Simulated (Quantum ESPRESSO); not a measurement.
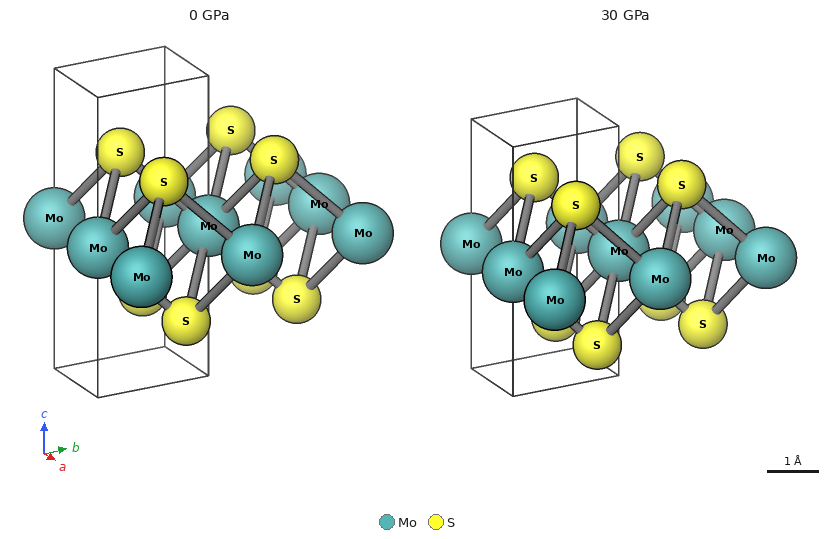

Crystalline MoS2 (set up in P-3m1), relaxed (cell and atoms) at several target pressures. The picture shows the first and the last member. Style: ball-and-stick. Shown: the cell of the calculation, repeated 2 × 2 × 1 with one cell outlined, slightly off an axis.

Computed with Quantum ESPRESSO 7.5: PBEsol, GBRV 1.5 PBEsol. Settings: plane-wave cutoff 707.5 eV; k-point mesh 9 × 9 × 4; occupations fermi-dirac; smearing width 0.05 eV; no spin polarisation.

```tsv
pressure (GPa)	volume (Å³/atom)	a (Å)	c (Å)
0	17.328	3.148	6.058
2	16.430	3.144	5.759
5	15.684	3.131	5.542
10	?	?	?
20	13.851	3.055	5.141
30	13.146	3.008	5.033
```

### Fill in the missing row.

Murnaghan's form V = V₀(1 + B′P/B₀)^(−1/B′), with V₀ = 17.328 Å³ from the row at zero pressure, fits the other rows with B₀ = 32.9 GPa and B′ = 7.56 (largest miss 0.053 Å³). At 10 GPa it gives 17.328 × (1 + 7.56 × 10/32.9)^(−1/7.56) = 14.798 Å³ per atom. The calculation gives 14.903 Å³/atom (a = 3.105 Å, c = 5.356 Å). The estimate is 0.105 Å³/atom too low. From the first member to the last: S–S 3.422 → 2.566 Å, Mo–Mo 3.148 → 3.008 Å, Mo–S 2.408 → 2.343 Å.

The whole series:

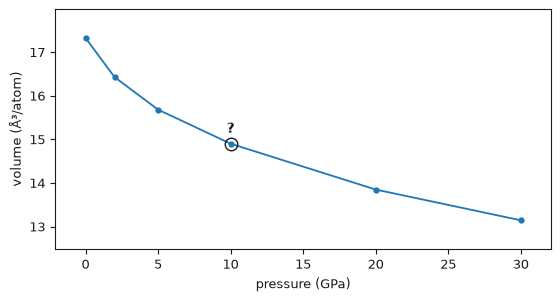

Whether another phase lies lower wasn't checked.

Limits of the set-up: without a dispersion correction the spacing of layers or molecules that only dispersion holds together is unreliable.

Timing: 6 timed runs behind this (PBEsol cell relaxation; inputs of 3 atoms) took 3.2 to 4 min of wall time each (median 3.8 min), on 2 MPI ranks of Intel Xeon 6975P-C (Granite Rapids). Launch command: `OMP_NUM_THREADS=1 mpirun -n 2 pw.x -nk 2 -in pw.in > pw.out`. The hosts were shared, so the times are rough.
